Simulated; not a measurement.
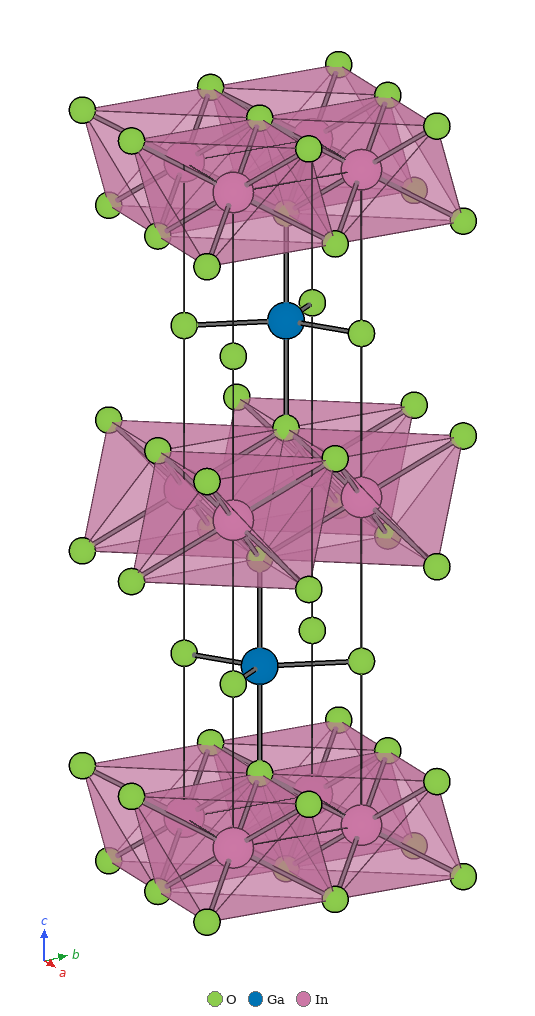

Polyhedral representation of a periodic structure, projected slightly off an axis. Lines trace the edges of the conventional unit cell. Some neighbours outside the box are added. Cell: a = 3.34 Å, b = 3.34 Å, c = 12.13 Å, α = 90.00°, β = 90.00°, γ = 120.00°.

Shown is a structure as deposited in the Crystallography Open Database, scaled to 102.4 % of the listed volume, as it stood before any relaxation. An electronic-structure calculation with the program was run on it.

### Give a description of the structure.

Formula: InGaO3. It is primitive hexagonal, space group P6_3/mmc (No. 194). Cell content 2 In, 2 Ga, 6 O; Z = 2. The polyhedra are InO6 octahedra; they share edges. Each Ga atom is coordinated by five O in a trigonal bipyramidal arrangement at about 1.9 to 2.0 Å. Each In atom has six O in a distorted octahedral arrangement at about 2.2 Å around it. O takes two kinds of site: 4f with three In and one Ga in a distorted tetrahedral arrangement (about 2.2 Å to In, 2.0 Å to Ga); 2b with three Ga in a trigonal planar arrangement at about 1.9 Å. The bonds build a three-dimensional framework.

Electronic-structure method: unnamed code, DFT, PAW plane waves, r2SCAN, spin-orbit. Parameters: plane waves up to 500 eV, k-points about 0.26 Å⁻¹ apart, Methfessel-Paxton smearing of 0.035 eV, no moments seeded, so the run stays non-magnetic, spinor wavefunctions.

### How large a gap does the method give, if there is one?

A semiconductor at this level, with a gap of 2.11 eV on the k-mesh.

### State the Bader charges by element.

In +1.97 e; Ga +1.97 e; O -1.32 e.

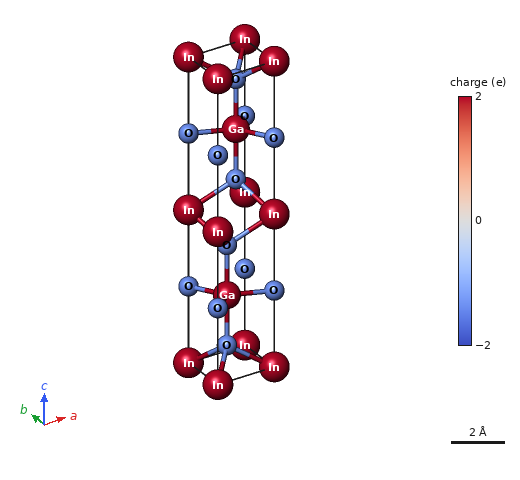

The atoms coloured by those charges. The run's cell of 10 atoms is drawn, so axes and origin can differ from the first picture.

### Are forces and stress small enough to call this relaxed?

No. The largest force is 0.38 eV/Å, on O. The pressure is -3.0 GPa, so the cell would contract.

The run behind this (10 atoms in its input) took 2 min of wall time on 4 threads (processor not recorded). The program was a development build.
